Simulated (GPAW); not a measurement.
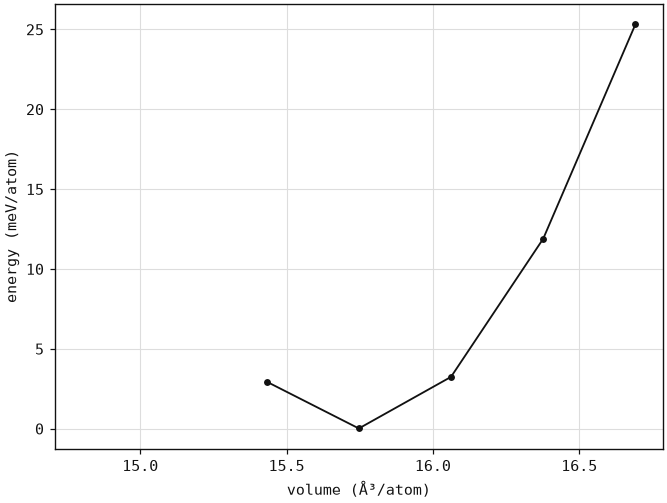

Plotted: energy against volume for GePd, space group Pnma (No. 62).

Cell as given: a = 5.782 Å, b = 3.481 Å, c = 6.259 Å, α = 90.00°, β = 90.00°, γ = 90.00°; 8 atoms.

Calculation (GPAW 26.7.0): PAW DFT in plane waves, on a grid or in atomic orbitals, no spin polarisation; energies at scaled volumes of the given cell, shape and fractions fixed, counted from the fit's minimum, third-order Birch-Murnaghan fit. Level: LDA.

```csv
setting,value
k mesh,3×5×3
occupations,Fermi–Dirac
smearing width,0.05 eV
potentials,GPAW PAW data sets (gpaw data 1.2.1)
wave cutoff,600 eV
program settings,basis pw
```

The points at volume 14.80 Å³/atom and 15.12 Å³/atom are left out of the plot. What values does the calculation give there?

| volume (Å³/atom) | energy (meV/atom) |
| --- | --- |
| 14.80 | 30.78 |
| 15.12 | 12.88 |

Limits of the calculation: the atomic fractions, and in a volume scan the shape, are frozen while scaling, which makes layered, chain and framework solids too stiff.

Cost: the LDA equation of state behind this (8 atoms in its input) took 8.4 min (wall time) on one thread of AMD EPYC 9R45 (Zen 5). The host was shared, so the time is rough.
